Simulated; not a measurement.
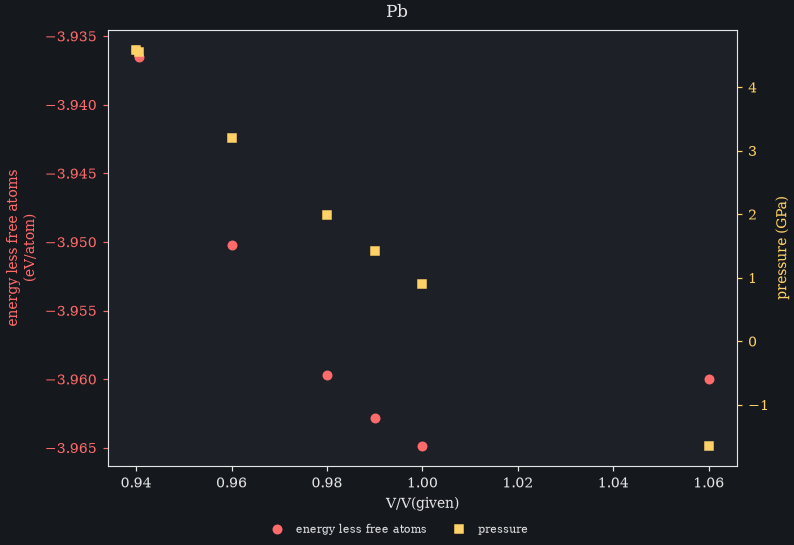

The picture above shows the energy less free atoms and pressure against V/V(given) for Pb, space group P6_3/mmc (No. 194).

Starting cell:
```cif
data_structure
_symmetry_space_group_name_H-M 'P 1'
_symmetry_Int_Tables_number 1
_cell_length_a 3.4800
_cell_length_b 3.4800
_cell_length_c 5.5900
_cell_angle_alpha 90.000
_cell_angle_beta 90.000
_cell_angle_gamma 120.000
_cell_volume 58.63
loop_
_atom_site_label
_atom_site_type_symbol
_atom_site_fract_x
_atom_site_fract_y
_atom_site_fract_z
_atom_site_occupancy
Pb1 Pb 0.33333 0.66667 0.25000 1
Pb2 Pb 0.66667 0.33333 0.75000 1
```

How it was computed, with an electronic-structure code: periodic Kohn-Sham DFT of a crystal at fixed atoms, scaled to the stated factor times the given cell; pressure positive in compression, energy less spherical unpolarised free atoms. Level: PBEsol, no spin-orbit coupling.

- method: all-electron LAPW
- relativity: scalar
- k mesh: 12×12×7
- occupations: Fermi–Dirac
- smearing width: 0.05 eV
- basis error target: 0.5 (meV/atom)
- nucleus: Gaussian

V(given) is 29.31 Å³/atom.

The points at V/V(given) 1.0100, 1.0200 and 1.0400 are left out of the plot. What values does the calculation give there?

```json
{"V/V(given)": "1.0100", "energy less free atoms (eV/atom)": "-3.9661", "pressure (GPa)": "0.411"}
{"V/V(given)": "1.0200", "energy less free atoms (eV/atom)": "-3.9664", "pressure (GPa)": "-0.052"}
{"V/V(given)": "1.0400", "energy less free atoms (eV/atom)": "-3.9647", "pressure (GPa)": "-0.900"}
```

Keep in mind: no spin-orbit coupling on heavy atoms; shape and atomic fractions are frozen while scaling, which makes layered, chain and framework solids too stiff.

Timing: 10 timed runs behind this (inputs of 2 atoms) took 18 to 31 s of wall time each (median 27 s), on one thread of Intel Xeon Platinum 8488C (Sapphire Rapids). Launch command: `dft run input.yaml --threads 1 --pin off --max-ram 3072MiB --backend cpu --events-out ev --progress --plain --runs-dir out`. The hosts were shared, so the times are rough. The program was a development build.
